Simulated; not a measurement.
The cell of TaSe2 in space group P-3m1. Source of the atomic positions: the geometry relaxed at fixed volume with DFT PBE+D3(BJ), scalar-relativistic, plane waves, PAW.

```yaml
crystal:
  lattice:
    - [3.41714, 0.00000, 0.00000]
    - [-1.70857, 2.95933, 0.00000]
    - [0.00000, 0.00000, 6.04249]
  atoms:
    - { symbol: Ta, position: [0.00000, 0.00000, 0.00000] }
    - { symbol: Se, position: [0.66667, 0.33333, 0.72322] }
    - { symbol: Se, position: [0.33333, 0.66667, 0.27678] }
```

Take as void every point where the procrystal density (the sum of the densities of spherically averaged neutral Hartree-Fock atoms) is below 0.01 e/bohr³. From Rb on the atoms have core potentials, so only their outer electrons count. What do the voids look like?

Answer. The voids take about 2.9 % of the cell (1.7 Å³ of 61.1 Å³) and are bounded by about 7.5 Å² of surface per cell. They are isolated pockets that do not connect across cells.

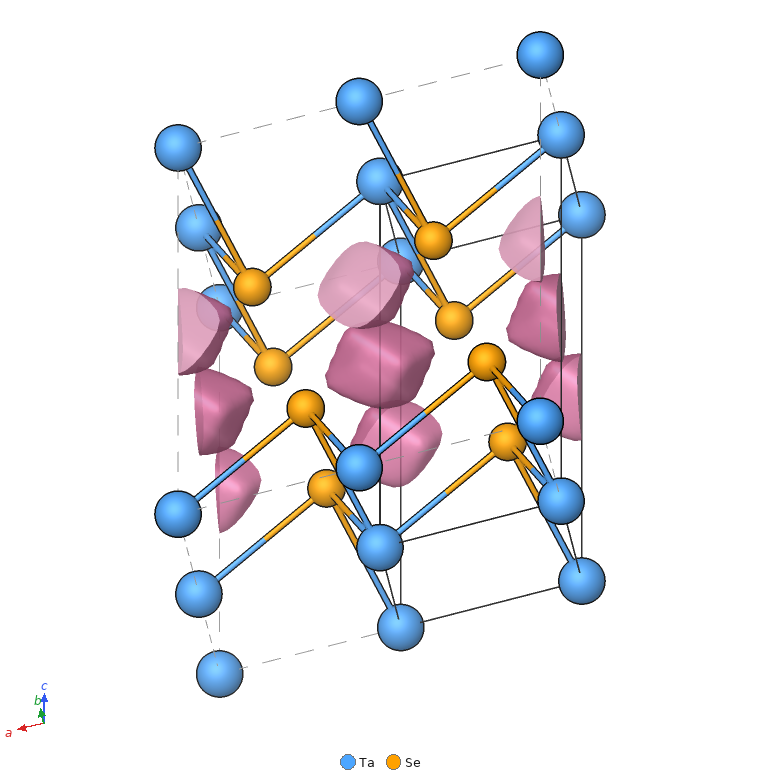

The voids drawn in 2×2×1 cells, view from a free direction. Pale faces close the region where the drawn box cuts it.

Cost: the PBE+D3(BJ) fixed-volume relaxation behind this (3 atoms in its input) took 90 s of wall time on one thread of Arm Neoverse V1. Launch command: `dft run input.yaml --threads 1 --pin off --max-ram 2560MiB --backend cpu --events-out ev --progress --plain --runs-dir out`. The host was shared, and the program was a development build.
